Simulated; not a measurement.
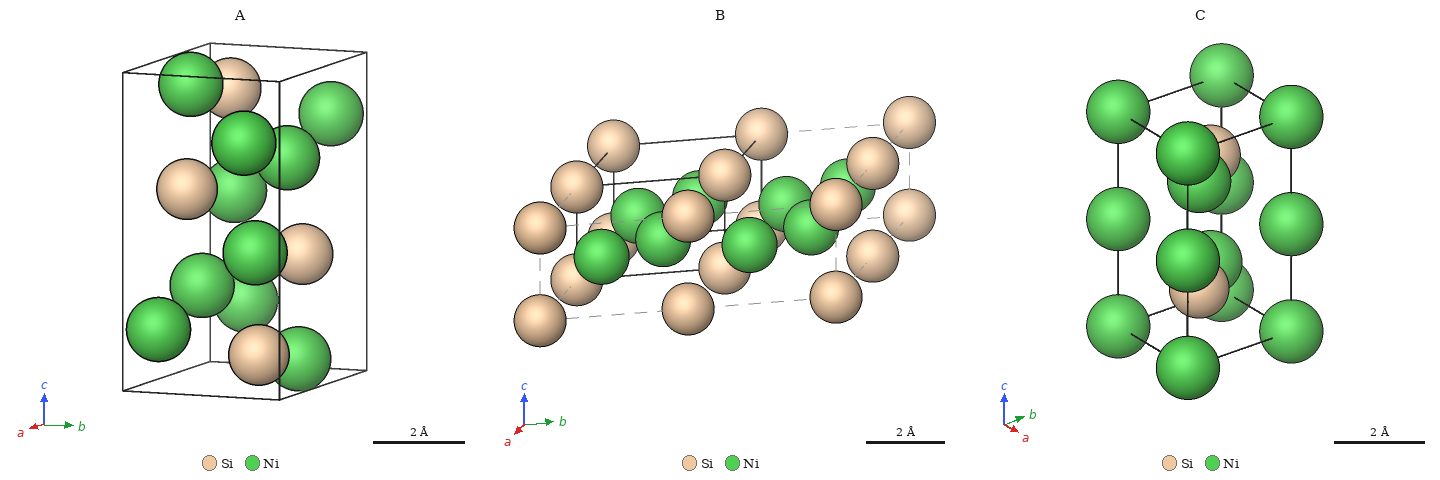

Three structures of SiNi2, each relaxed to rest (conventional cells in solid outline, small ones repeated, each panel with its own scale). Method: DFT PBE, scalar-relativistic, plane waves, PAW, without spin polarisation (spin-restricted runs, not always the ground states).

Question: Name the structure in each panel.

Answer: A: 12 atoms a cell on a primitive orthorhombic lattice, Pnma; B: AlB₂ type, P6/mmm; C: Ni₂In type, P6_3/mmc.

Question: Which of these is lowest in energy, and how far above it do the others lie?

Answer: A, then C (+49 meV/atom) and B (+465 meV/atom), energies at zero smearing.

Question: Collect the results in a table.

Answer:
| panel | structure | E − E(lowest) (meV/atom) | volume (Å³/atom) | gap (eV) |
| --- | --- | --- | --- | --- |
| A | Pnma | 0 | 11.0 | metal |
| C | P6_3/mmc | 49 | 11.0 | metal |
| B | P6/mmm | 465 | 11.3 | metal |

Some of these may be structure types tried for this composition rather than known phases, and the most stable form need not be among them. Gaps are taken on the k-mesh, the band path or extra points of each run.

Wall times: PBE single point (12 atoms), 14 s on 4 threads; PBE cell relaxation (2 runs, 3 to 12 atoms), 67 s to 1.9 min each on 1 to 2 threads. They ran on various Arm Neoverse and Intel Xeon processors. The times give a sense of scale, and aren't a controlled comparison. The hosts were shared with other jobs. The program was a development build.
